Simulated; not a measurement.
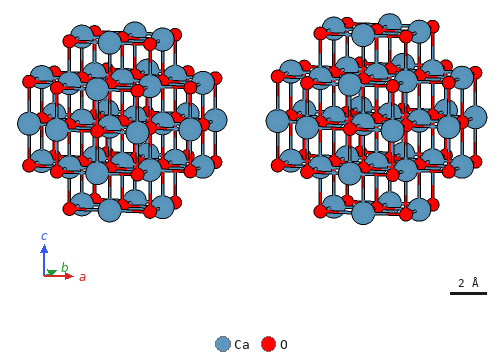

Two geometries of a crystal of CaO (set up in Fm-3m), drawn at one scale. One is the start of a relaxation, the other its converged end. The picture is a ball-and-stick view of the conventional cell (4 times the calculation's cell), seen from a free direction. Lengths and directions refer to the drawn axes.

Method: DFT, PAW plane waves, PBEsol. (plane-wave cutoff 420 eV; k-point mesh 10 × 10 × 10; occupations gaussian; smearing width 0.2672 eV; no spin polarisation; cell and atoms relaxed; at most 60 steps)

Q: Which geometry has the lower energy?

A: The left one is the relaxed one. The start goes back to a measured structure. The atoms keep their places relative to the cell (all moves are under 0.005 Å). The drawn cell changes as follows: a = b = c 5.059 → 4.767 Å (−5.8 %); the volume changes by −16.3 %. Near-neighbour distances that change, for instance: Ca–Ca 3.577 → 3.371 Å, Ca–O 2.529 → 2.384 Å. The space group stays Fm-3m (No. 225). The energy falls by 0.269 eV per cell of the calculation in 4 accepted moves (6 points after the start). All forces vanish by symmetry, so only the cell relaxes. The pressure goes from −13.93 to −0.01 GPa. The SCF was repeated twice at an unchanged geometry on a basis and grid sized afresh for the cell, which shifted the energy by 5.4 meV per cell of the calculation at most.

The run behind this (2 atoms in its input) needed 6.6 s of wall time on 2 threads of Arm Neoverse V2, with a peak memory of 0.29 GiB. Command: `dft run input.yaml --threads 2 --pin off --max-ram 2560MiB --backend cpu --events-out ev --progress --plain --runs-dir out`. The host was shared, so the time is rough. The program was a development build.
